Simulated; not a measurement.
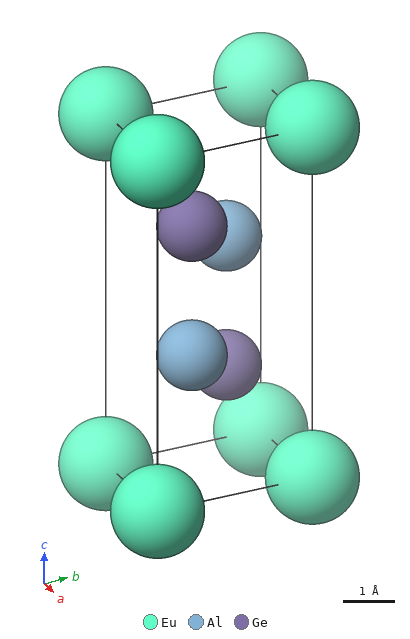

This spheres-only model is shown slightly off an axis. The edges of the conventional unit cell are marked.

EuAl₂Ge₂, CaAl₂Si₂ type, space group P-3m1 (No. 164), a = 4.258 Å, b = 4.258 Å, c = 7.118 Å, α = 90.00°, β = 90.00°, γ = 120.00°. Starting structure: a measured structure from the Crystallography Open Database. Earlier steps of the study, as a rule a relaxation of our own, may have changed the cell and positions, so they can lie some per cent off the listed ones. An electronic-structure calculation with the program was run on it.

This one geometry was computed with an electronic-structure code (DFT, plane waves, PAW) at four levels of theory: r2SCAN, PBEsol, PBE with spin-orbit coupling and LDA.

> Which level gives the highest pressure at this volume, and what does that say about its equilibrium volume?

Highest: PBE with spin-orbit coupling (-0.1 GPa), which points to the largest equilibrium volume. Lowest, with the smallest volume: LDA (-4.4 GPa). Levels within 0.5 GPa of each other can't be told apart.

> How does the band gap change with the level of theory?

All levels give a metal.

> Collect the results in a table.

| level | cutoff (eV) | k-mesh of the run's cell | gap (eV) | pressure (GPa) | absolute moment (μB/atom) |
| --- | --- | --- | --- | --- | --- |
| r2SCAN | 500 | 8×8×4 | metal | -1.0 | 1.44 |
| PBEsol | 420 | 8×8×4 | metal | -2.5 | 1.41 |
| PBE with spin-orbit coupling | 420 | 8×8×4 | metal | -0.1 | 1.40 |
| LDA | 420 | 8×8×4 | metal | -4.4 | 1.41 |

Gaps are taken on the k-mesh, the band path or extra points of each run.

Wall times with 5 atoms in the input: PBEsol single point, 5.1 s; LDA single point, 5.6 s; r2SCAN single point, 25 s; PBE single point with spin-orbit coupling, 2.3 min. They ran on 4 threads of Arm Neoverse V2. Launch command: `dft run input.yaml --threads 4 --pin off --max-ram 7168MiB --backend cpu --events-out ev --progress --plain --runs-dir out`. This isn't a like-for-like benchmark. The hosts were shared, so the times are rough. The program was a development build.
